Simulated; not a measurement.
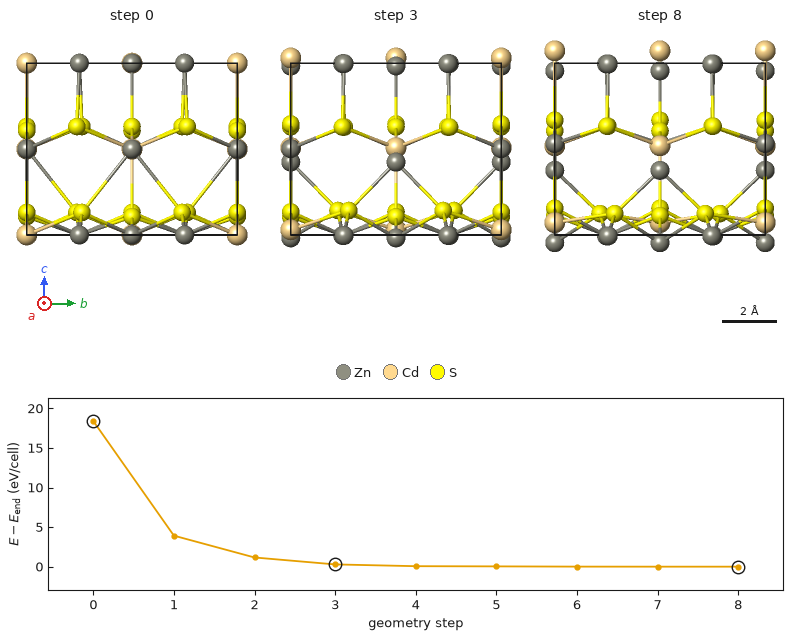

Frames of a relaxation of a defect cell of composition Zn$_{5}$Cd$_{2}$S$_{8}$ (started half-way along a vacancy jump, in the symmetry of that start), marked on the history of the run. A ball-and-stick model of the conventional cell (2 times the calculation's cell) (origin shifted), seen along the a axis. Lengths and directions refer to the drawn axes.

Level of theory: DFT PBE, scalar-relativistic, plane waves, PAW. Settings: plane-wave cutoff 420 eV; k-point mesh 4 × 4 × 4; occupations gaussian; smearing width 0.05 eV; no spin polarisation; atoms relaxed in a fixed cell; force threshold 0.02 eV/Å; at most 60 steps.

Describe the path.

Answer. The atom that moves furthest is a Zn atom (0.83 Å roughly along [−1 0 −3]). By element the largest moves are Zn 0.83 Å, S 0.47 Å, Cd 0.46 Å. The lattice vectors keep their values. Among the contacts that change: S–Zn 1.327 → 2.209 Å, S–Zn 3.020 → 2.347 Å, S–Zn 2.373 → 2.249 Å, Cd–S 2.526 → 2.608 Å. Bond angles that change, for instance: Zn–S–Zn 132.0° → 100.0°, Zn–S–Cd 121.1° → 142.5°, S–Zn–S 104.2° → 89.1°. After 8 geometry steps the energy has fallen by 18.401 eV per cell of the calculation. The largest force component goes from 75 to 0.0053 eV/Å. From step 0 to 3: a Zn atom moves most (0.51 Å), energy −18.115 eV per cell of the calculation. From step 3 to 8: a Zn atom moves most (0.50 Å), energy −0.285 eV per cell of the calculation.

```csv
step,"E − E(0), meV/atom","largest force component, eV/Å"
0,0.00,74.5580
1,-965.48,18.0345
2,-1149.26,6.1292
3,-1207.69,1.4266
4,-1222.63,0.2185
5,-1224.29,0.1810
6,-1226.28,0.0843
7,-1226.70,0.0311
8,-1226.72,0.0053
```

Limits of the set-up: the periodic images lie only 7.9 Å apart, so the values are limited by the cell's size.

Cost: the PBE relaxation behind this (15 atoms in its input) took 87 s of wall time on 4 threads of Intel Xeon 6975P-C (Granite Rapids), with a peak memory of 1.4 GiB. Command: `dft run input.yaml --threads 4 --pin off --max-ram 9216MiB --backend cpu --events-out ev --progress --plain --runs-dir out`. The host was shared, and the program was a development build.
